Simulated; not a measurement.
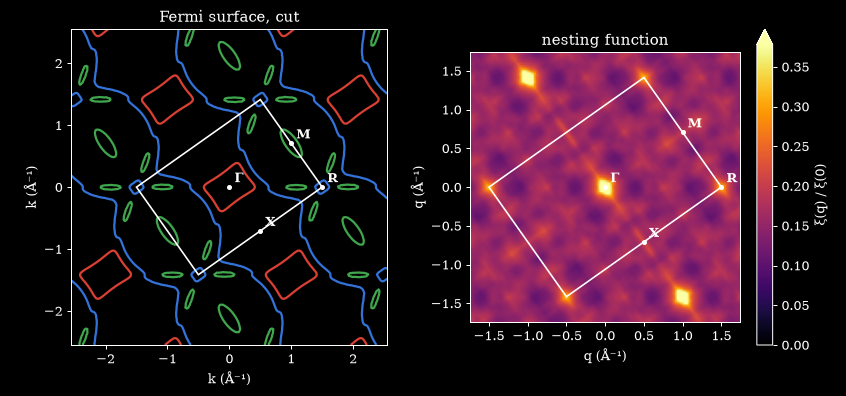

MgTl in space group Pm-3m: a cut of the Fermi surface and the nesting function ξ(q) = Σ δ(ε_k) δ(ε_k+q) over all sheets (each δ a Gaussian as wide as the level changes between mesh points, at least 0.03 eV; heights depend on it), both in the plane through Γ, R and M.

Method: DFT LDA, spin-orbit coupling, plane waves, PAW; levels and slopes on a dense k mesh at the converged density. Non-magnetic. With an inversion centre and no moment every band is doubly degenerate; a pair is shown and named once. k mesh for the levels: 28×28×28. Unrelaxed database geometry.

Where is the strongest nesting away from q = 0?

The highest maximum lies at R, at q = (−0.50, −0.50, −0.50) in units of the primitive reciprocal vectors. It reaches 0.34 of the value at q = 0, against a mean of 0.15. A peak of ξ alone doesn't prove an instability there.

Necks and pockets thinner than about two mesh steps aren't resolved, so separate pockets may in truth be joined.

Time and hardware: the run behind this (2 atoms in its input) needed 4.2 min (wall time) on one thread of Arm Neoverse V1. Launch command: `dft run input.yaml --threads 1 --pin off --max-ram 3072MiB --backend cpu --events-out ev --progress --plain --runs-dir out`. The host was shared with other jobs. The program was a development build.
